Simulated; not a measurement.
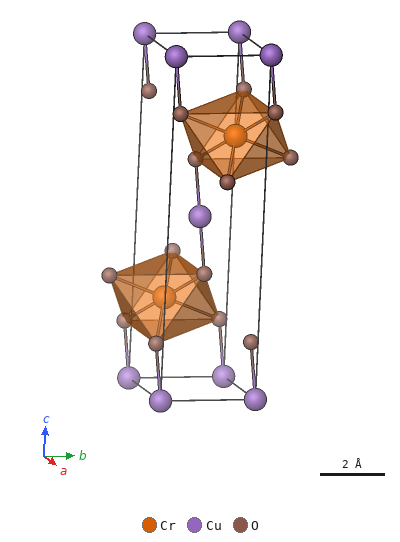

*The structure (polyhedral view of the reduced cell, seen slightly off an axis; polyhedra are completed across the faces of the cell). An atom can appear more than once, as a periodic image.*

## Single-point calculation, with input and output: CrCuO2 (part 1 of 2)

System: CrCuO2 (8 atoms in the cell).
Method: DFT PBE+U, scalar-relativistic, plane waves, PAW, Ueff = 3.7 eV on Cr d; Ueff = 4 eV on Cu d, spin-polarised.

The structure derives from an entry of the Crystallography Open Database. Figures and captions count atoms from 1; the log counts them from 0 in places.

## Input
```yaml
crystal:
  lattice:
    - [1.5186164598, -0.8767736218, 11.4989492252]
    - [0.0, 1.7535472438, 11.4989492252]
    - [-1.5186164598, -0.8767736218, 11.4989492252]
  atoms:
    - { symbol: Cr, position: [0.25, 0.25, 0.25], spin: 4.0 }
    - { symbol: Cu, position: [0.0, 0.0, 0.0], spin: 1.0 }
    - { symbol: O, position: [0.0543998562, 0.0543998562, 0.0543998562] }
    - { symbol: O, position: [0.4456001438, 0.4456001438, 0.4456001438] }
    - { symbol: Cr, position: [0.75, 0.75, 0.75], spin: -4.0 }
    - { symbol: Cu, position: [0.5, 0.5, 0.5], spin: -1.0 }
    - { symbol: O, position: [0.5543998562, 0.5543998562, 0.5543998562] }
    - { symbol: O, position: [0.9456001438, 0.9456001438, 0.9456001438] }
basis:
  ecutwfc: 420
  ecutrho_ratio: 4
kpoints:
  mp_grid: { grid: [5, 5, 5] }
hamiltonian:
  xc: pbe
  hubbard:
    sites:
      - { species: Cr, l: d, u_eff: 3.7 }
      - { species: Cu, l: d, u_eff: 4.0 }
scf:
  occupations: { method: gaussian, width: 0.05 }
output:
  forces: true
  stress: true
  eigenvalues: true
  populations: true
  hubbard: { sites: [{ species: Cr, l: d }, { species: Cu, l: d }] }
magnetization:
  spin_polarized: true
```

Hardware: 8 threads of AMD EPYC (Zen 5), 128 GiB of memory available, shared host.

Launch command:
```bash
dft run input.yaml --threads 8 --pin off --max-ram 22528MiB --backend cpu --events-out ev --progress --plain --runs-dir out
```

## What the program printed
```
basis.fft_grid_basis auto: the FFT boxes are laid along the combinations [[1, 0, -1], [0, 1, -1], [0, 0, 1]] of the cell's own vectors, 3.037, 3.037 and 11.632 Å long. The dense box has 24×24×80 points. Along the cell's own vectors, as sized, it would have 80×80×80, 11.11 times as many. Of the 6 symmetry operations that the crystal satisfies within crystal.symmetry.tolerance (time reversal apart; of a slab, those that keep its plane) the dense box along the cell's own vectors carries 6, and the one as laid loses 4 of those. basis.fft_grid_basis: typed keeps the cell's own vectors: state it where this run's energies or levels are differenced outside the engine with another run's, or held beside a run that keeps those vectors.
Cr: projections on atomic orbitals take those of the free atom [Ne] 3s2 3p6 3d5 4s1, of charge +0.00 (hamiltonian.pseudopotentials.projection_atoms); the dataset's partial waves leave at most 7.0e-7 of an orbital's norm unspanned inside its sphere
Cu: projections on atomic orbitals take those of the free atom [Ne] 3s2 3p6 3d10 4s1, of charge +0.00 (hamiltonian.pseudopotentials.projection_atoms); the dataset's partial waves leave at most 2.0e-6 of an orbital's norm unspanned inside its sphere
O: projections on atomic orbitals take those of the free atom [He] 2s2 2p4, of charge +0.00 (hamiltonian.pseudopotentials.projection_atoms); the dataset's partial waves leave at most 1.9e-8 of an orbital's norm unspanned inside its sphere
Engine: dft, x86_64-unknown-linux-gnu
Pseudopotentials: kind: paw
Pseudopotential: Cr, paw, valence charge 14, recommended cutoff 420 eV (normal), Cr.paw
Pseudopotential: Cu, paw, valence charge 19, recommended cutoff 420 eV (normal), Cu.paw
Pseudopotential: O, paw, valence charge 6, recommended cutoff 420 eV (normal), O.paw
Functional definition: PBE
  parameter kappa = 0.804
  parameter beta = 0.06672455060314922
  exchange = pbe_x(kappa = kappa, mu = beta*pi^2/3)
  correlation = pbe_c(beta = beta)
Crystal: 8 atoms, lattice volume = 91.864 Å³
Basis set: ecut = 420 eV, 1785 PW (Γ), FFT grids on a1−a3, a2−a3, a3, exchange–correlation on 48×48×160 points (8 copies of the dense FFT grid, shifted against one another)
Bands: 60, of which v1, the nominal top of the filled ones, is band 45 counted from 1 (44 counted from 0)
Symmetry: 6 space group operations
Space group: R3m (ITA 160), of the structure as read, at distance tolerance 4.5e-5 Å
Magnetic group: BNS 160.68 (UNI 1298), of the structure as read, at distance tolerance 4.5e-5 Å
k-points: 19 of 125 (time reversal used)
Non-local potential: Cr, projectors of the file, l = 0: 3, l = 1: 2, l = 2: 3, l = 3: 1
Non-local potential: Cu, projectors of the file, l = 0: 3, l = 1: 2, l = 2: 3, l = 3: 1
Non-local potential: O, projectors of the file, l = 0: 2, l = 1: 2, l = 2: 1
PAW form: soft (Blöchl's): semilocal exchange-correlation on the pseudo side does not see the compensation charge
PAW one-centre angular grid: Cr, 590 points (default); XC on 64 Gauss nodes
PAW one-centre angular grid: Cu, 590 points (default); XC on 64 Gauss nodes
PAW one-centre angular grid: O, 110 points (default); XC on 64 Gauss nodes
Initial density: superposition of atomic densities (chi_scale 0.1, normalization cell, long waves kept (reshape's long-wave potential 0.33 eV rms))
Starting moments: Σ|m| = 10 μB on 4 of 8 sites
Starting magnetic order: antiferromagnet; a translation exchanges its spin sublattices: spin-degenerate at every k-point
Initial wavefunctions: pseudopotential atomic-orbital guess
Functional: x = pbe(κ = 0.804, μ = 0.2195149727645171), c = pbe(β = 0.06672455060314922)
SCF iter   1: F=—  HF=-22267.972185 eV  |F-HF|=—  |Δ(HF+E_count)|=         —  Δρ=9.12e-2 (↑9.12e-2 ↓9.12e-2)  dr2=3.01e0  dr2_m=6.18e0  M=0.000 μB ∫|m|=7.588 μB  β_m=0.30  ethr=3.10e-3  ⟨swp⟩=4.6  Hψ=3472  notcnv=0  defer=45
preconditioner: auto → Resta (q_TF=auto, 2.719 Å⁻¹)  ε∞=6.8  [insulator: Δε(μ)=1.229 eV  Ē_g=12.248 eV  σ=0.050 eV  W_gap=1.00  n_scr=38 (ndim 8)  ℏωp=29.5 eV  f_vac=0.000  D(μ)=0.00/eV (n_scr^D=0)  ε∞_Penn≈6.8]
spin=Collinear: Resta preconditioning applied to the charge; magnetization (m = ρ↑ − ρ↓) channel mixes plain (no charge-response kernel on spin).
SCF iter   2: F=—  HF=-22269.590072 eV  |F-HF|=—  |Δ(HF+E_count)|=    1.62e0  Δρ=6.46e-2 (↑6.46e-2 ↓6.46e-2)  dr2=1.03e0  dr2_m=3.20e0  M=0.000 μB ∫|m|=7.433 μB  β_m=0.30  ethr=3.10e-3  ⟨swp⟩=2.0  Hψ=1693  notcnv=0  defer=190
SCF iter   3: F=—  HF=-22270.633875 eV  |F-HF|=—  |Δ(HF+E_count)|=    1.04e0  Δρ=4.62e-2 (↑4.62e-2 ↓4.62e-2)  dr2=4.17e-1  dr2_m=1.67e0  M=0.000 μB ∫|m|=7.308 μB  β_m=0.30  ethr=1.15e-3  ⟨swp⟩=2.0  Hψ=1452  notcnv=0  defer=144
SCF iter   4: F=—  HF=-22271.214353 eV  |F-HF|=—  |Δ(HF+E_count)|=   5.80e-1  Δρ=3.17e-2 (↑3.17e-2 ↓3.17e-2)  dr2=1.01e-1  dr2_m=8.10e-1  M=0.000 μB ∫|m|=7.265 μB  β_m=0.30  ethr=4.63e-4  ⟨swp⟩=3.1  Hψ=1728  notcnv=0  defer=144
SCF iter   5: F=—  HF=-22271.514873 eV  |F-HF|=—  |Δ(HF+E_count)|=   3.01e-1  Δρ=2.55e-2 (↑2.55e-2 ↓2.55e-2)  dr2=1.15e-1  dr2_m=5.29e-1  M=0.000 μB ∫|m|=7.045 μB  β_m=0.30  ethr=1.12e-4  ⟨swp⟩=2.5  Hψ=2165  notcnv=0  defer=120
SCF iter   6: F=—  HF=-22271.691285 eV  |F-HF|=—  |Δ(HF+E_count)|=   1.76e-1  Δρ=1.93e-2 (↑1.93e-2 ↓1.93e-2)  dr2=6.07e-2  dr2_m=3.00e-1  M=0.000 μB ∫|m|=6.942 μB  β_m=0.30  ethr=1.12e-4  ⟨swp⟩=2.7  Hψ=1523  notcnv=0  defer=120
SCF iter   7: F=—  HF=-22271.781445 eV  |F-HF|=—  |Δ(HF+E_count)|=   9.02e-2  Δρ=1.40e-2 (↑1.40e-2 ↓1.40e-2)  dr2=8.27e-3  dr2_m=1.62e-1  M=0.000 μB ∫|m|=6.874 μB  β_m=0.30  ethr=6.74e-5  ⟨swp⟩=2.1  Hψ=2045  notcnv=0  defer=120
SCF iter   8: F=—  HF=-22271.838595 eV  |F-HF|=—  |Δ(HF+E_count)|=   5.72e-2  Δρ=1.05e-2 (↑1.05e-2 ↓1.05e-2)  dr2=2.15e-3  dr2_m=9.19e-2  M=0.000 μB ∫|m|=6.809 μB  β_m=0.30  ethr=9.19e-6  ⟨swp⟩=2.0  Hψ=2088  notcnv=0  defer=120
Mixer restart at iter 8: flushing history
spin-set hold released at iteration 8 (site moments contracting): the magnetisation degrees of freedom join the quasi-Newton model from the next iteration; the mixer history was flushed
SCF iter   9: F=—  HF=-22271.872582 eV  |F-HF|=—  |Δ(HF+E_count)|=   3.40e-2  Δρ=8.31e-3 (↑8.31e-3 ↓8.31e-3)  dr2=2.97e-3  dr2_m=5.74e-2  M=0.000 μB ∫|m|=6.743 μB  β_m=0.62  ethr=2.38e-6  ⟨swp⟩=2.2  Hψ=1745  notcnv=0  defer=120
SCF iter  10: F=—  HF=-22271.929032 eV  |F-HF|=—  |Δ(HF+E_count)|=   5.64e-2  Δρ=2.43e-3 (↑2.43e-3 ↓2.43e-3)  dr2=1.19e-2  dr2_m=1.27e-3  M=0.000 μB ∫|m|=6.528 μB  β_m=0.56  ethr=2.38e-6  ⟨swp⟩=3.0  Hψ=2210  notcnv=0  defer=120
SCF iter  11: F=—  HF=-22271.927479 eV  |F-HF|=—  |Δ(HF+E_count)|=   1.55e-3  Δρ=1.16e-3 (↑1.16e-3 ↓1.16e-3)  dr2=3.74e-4  dr2_m=1.07e-3  M=0.000 μB ∫|m|=6.493 μB  β_m=0.78  ethr=2.38e-6  ⟨swp⟩=2.1  Hψ=2181  notcnv=0  defer=116
SCF iter  12: F=—  HF=-22271.928495 eV  |F-HF|=—  |Δ(HF+E_count)|=   1.02e-3  Δρ=6.66e-4 (↑6.66e-4 ↓6.66e-4)  dr2=7.82e-4  dr2_m=6.12e-5  M=0.000 μB ∫|m|=6.459 μB  β_m=0.64  ethr=4.16e-7  ⟨swp⟩=2.0  Hψ=1894  notcnv=0  defer=116
SCF iter  13: F=—  HF=-22271.928342 eV  |F-HF|=—  |Δ(HF+E_count)|=   1.53e-4  Δρ=2.18e-4 (↑2.18e-4 ↓2.18e-4)  dr2=6.10e-5  dr2_m=1.35e-5  M=0.000 μB ∫|m|=6.453 μB  β_m=0.59  ethr=4.16e-7  ⟨swp⟩=2.0  Hψ=1879  notcnv=0  defer=116
SCF iter  14: F=—  HF=-22271.928330 eV  |F-HF|=—  |Δ(HF+E_count)|=   1.14e-5  Δρ=6.72e-5 (↑6.72e-5 ↓6.72e-5)  dr2=5.26e-6  dr2_m=1.49e-6  M=0.000 μB ∫|m|=6.449 μB  β_m=0.78  ethr=6.77e-8  ⟨swp⟩=2.0  Hψ=1519  notcnv=0  defer=116
SCF iter  15: F=—  HF=-22271.928332 eV  |F-HF|=—  |Δ(HF+E_count)|=   1.51e-6  Δρ=3.31e-5 (↑3.31e-5 ↓3.31e-5)  dr2=1.86e-6  dr2_m=1.55e-7  M=0.000 μB ∫|m|=6.448 μB  β_m=0.89  ethr=5.85e-9  ⟨swp⟩=2.1  Hψ=1543  notcnv=0  defer=116
SCF iter  16: F=—  HF=-22271.928332 eV  |F-HF|=—  |Δ(HF+E_count)|=   6.60e-8  Δρ=1.01e-5 (↑1.01e-5 ↓1.01e-5)  dr2=2.14e-7  dr2_m=6.91e-9  M=0.000 μB ∫|m|=6.447 μB  β_m=0.77  ethr=2.06e-9  ⟨swp⟩=2.0  Hψ=1499  notcnv=0  defer=116
SCF iter  17: F=-22271.928332 eV  HF=-22271.928332 eV  |F-HF|=3.85e-9  |Δ(HF+E_count)|=   6.15e-8  Δρ=2.04e-6 (↑2.04e-6 ↓2.04e-6)  dr2=9.21e-9  dr2_m=6.05e-10  M=0.000 μB ∫|m|=6.447 μB  ethr=1.11e-10  ⟨swp⟩=10.0  Hψ=4368  notcnv=0
SCF 1 converged in 17 iterations: F = -22271.928332 eV  dr2 = 9.21e-9
  greatest PAW one-centre occupation: 1.000 electrons in one spin orbital (limit 2), on the Cu atom at site 5 (counted from 0), in its partial waves of l = 0
```

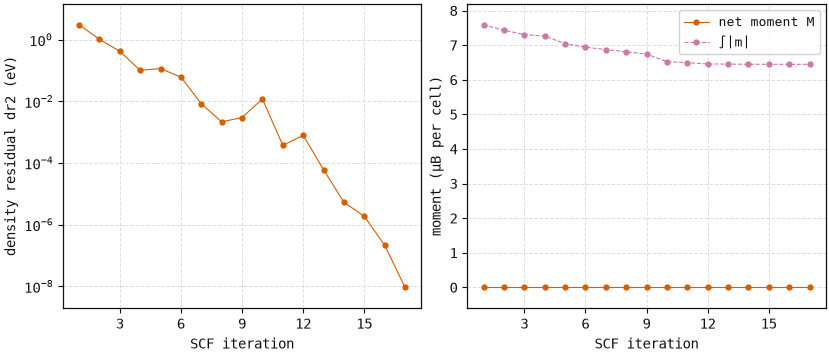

*Convergence of the self-consistent field: density residual dr2 and magnetic moment against the SCF iteration.*

The residual falls unevenly and jumps up by a factor of two or more 2 times on the way down. The net moment stays at 0.0 μB per cell.

```
SCF converged after 17 iterations
Magnetization: 0.0000 μB (45.0000 up, 45.0000 down)
Absolute magnetization: 6.4492 μB (∫|ρ↑−ρ↓|, with the PAW one-centre terms)
Spin contamination: 3.0706 ħ² per cell (⟨S²⟩ above its minimum at these occupations)
Per-site moments (μB) at R_I (Å): [(2.527731230777793, 0.8323059225506738), (-5.074884005356869e-6, 0.7741072155737021), (0.051345684480364834, 0.7741072155737021), (0.05134737152779431, 0.7741072155737018), (-2.5277312307777935, 0.8323059225506744), (5.074884005259529e-6, 0.7741072155737018), (-0.05134568448036511, 0.7741072155737018), (-0.051347371527794755, 0.7741072155737032)]
Free energy (F): -22271.928332 eV
Harris-Foulkes:  -22271.928332 eV  (|F-HF|=3.85e-9)
Internal energy: -22271.928332 eV  (E = F + TS)
E sigma→0 (E₀):  -22271.928332 eV
Fermi energy:    11.214993 eV
--- Per-component energies (eV) ---
  E_band       = -1437.482753
  E_kinetic    = 1976.867536
  E_local      = -14118.186027  (includes V_loc(G=0)·N_el)
  E_nonlocal   = 1152.257322
  E_hartree    = 6051.315706
  E_xc         = -745.978801
  E_vxc        = -953.724589  (∫ρ·V_xc dr)
  E_hubbard    = 4.749859  (on-site DFT+U / exact-exchange correction)
  E_vhub       = -45.361352  (the Hubbard potential's part of the band-sum identity)
  E_paw        = -6364.652456  (= ΣΔE_a)
  E_vpaw       = -1551.982503  (= ΣTr[D̂ρ^β])
  E_aug_tail   = 0.010546  (compensation charges beyond the density's cutoff)
  E_ewald      = -10228.312017
  E_smearing   = -0.000000  (= −TS)
  E_closure    = 0.000000  (closes the sum)
  Σ components = -22271.928332   (vs F -22271.928332, Δ=0.00e0)
```

Timing: the PBE+U single point behind this (8 atoms in its input) took 2.2 s (wall time) on 8 threads of AMD EPYC 9R45 (Zen 5). The machine was shared, so the time is rough. The program was a development build.
